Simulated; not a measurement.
Input

```
crystal:
  lattice:
    - [4.9002440226, -5.082689285, 0.0]
    - [4.9002440226, 5.082689285, 0.0]
    - [-2.562078551, 0.0, 9.511979219]
  atoms:
    - { symbol: Rb, position: [0.76240704, 0.65938594, 0.48434593] }
    - { symbol: Rb, position: [0.23759296, 0.34061406, 0.51565407] }
    - { symbol: Rb, position: [0.34061406, 0.23759296, 0.01565407] }
    - { symbol: Rb, position: [0.65938594, 0.76240704, 0.98434593] }
    - { symbol: Rb, position: [0.15782154, 0.84217846, 0.25] }
    - { symbol: Rb, position: [0.84217846, 0.15782154, 0.75] }
    - { symbol: Bi, position: [0.88164595, 0.31498891, 0.15714153] }
    - { symbol: Bi, position: [0.11835405, 0.68501109, 0.84285847] }
    - { symbol: Bi, position: [0.68501109, 0.11835405, 0.34285847] }
    - { symbol: Bi, position: [0.31498891, 0.88164595, 0.65714153] }
magnetization:
  spin_polarized: true
total_charge: -0.25
basis:
  ecutwfc: 420
  fft_grid_basis: typed
kpoints:
  mp_grid: { grid: [6, 6, 4] }
hamiltonian:
  xc: pbe
scf:
  occupations: { method: gaussian, width: 0.05 }
output:
  forces: true
  stress: true
  eigenvalues: true
  bader: true
  write_density: true
  volumetric_format: npy
  populations: true
```

Command:

```sh
dft run input.yaml --threads 2 --pin off --max-ram 4096MiB --backend cpu --events-out ev --progress --plain --runs-dir out
```

The picture shows the conventional cell (a = 9.80 Å, b = 10.17 Å, c = 9.85 Å, α = 90.00°, β = 105.08°, γ = 90.00°).

Space group C2/c; spin-polarised. The cell comes from a database of computed structures, not from a measurement.

All numbers below come from DFT PBE, scalar-relativistic, plane waves, PAW.

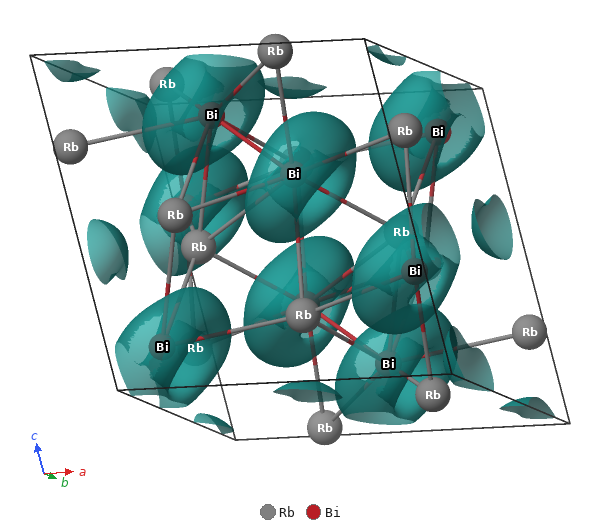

Rb3Bi2. Where the extra electron sits when 0.25 electron is added to the 10-atom cell of the calculation (uniform compensating background, atoms fixed); the change of density for each carrier, counted positive where the carrier is: teal surfaces at +0.004, none at −0.004 1/Å³, in the conventional cell seen at an oblique angle (the regions close to the nuclei are left out). Cores are masked to 1.0 Å (Rb) and 0.9 Å (Bi).

In a PAW calculation such maps are meaningful between the atoms, not at the nuclei.

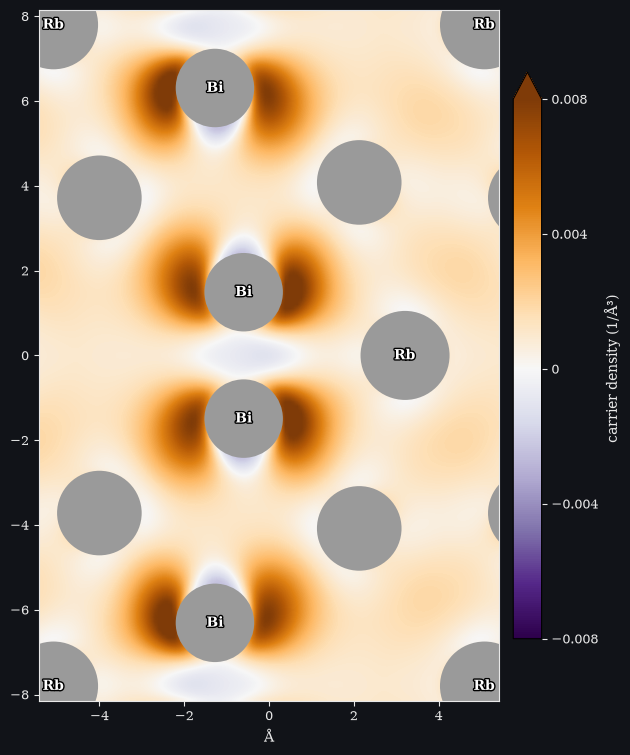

Also shown: a map on the (101) plane of the conventional cell, with grey discs over the atomic cores.

**Where does the doped charge go?**

Summed over atomic cells sized by the Bader volumes, the added electron divides as Bi about 70 % and Rb about 30 %; the most favoured element is Bi, which fills 55 % of the volume.
- Over the whole cell, outside the cores, it is densest 1.1 Å from a bismuth nucleus.
- The counter-flow of charge adds up to under 0.1 e for each carrier.
- These are shares of the net change, screening included; the states that take the carrier can be more concentrated.
- The cell's moment goes from 0.00 to 0.27 μB.

Of two timed runs behind this (inputs of 10 atoms), the shorter needed 4.6 min of wall time and the longer 6.1 min, on 2 threads of Arm Neoverse V1. The hosts were shared, so the times are rough. The program was a development build.
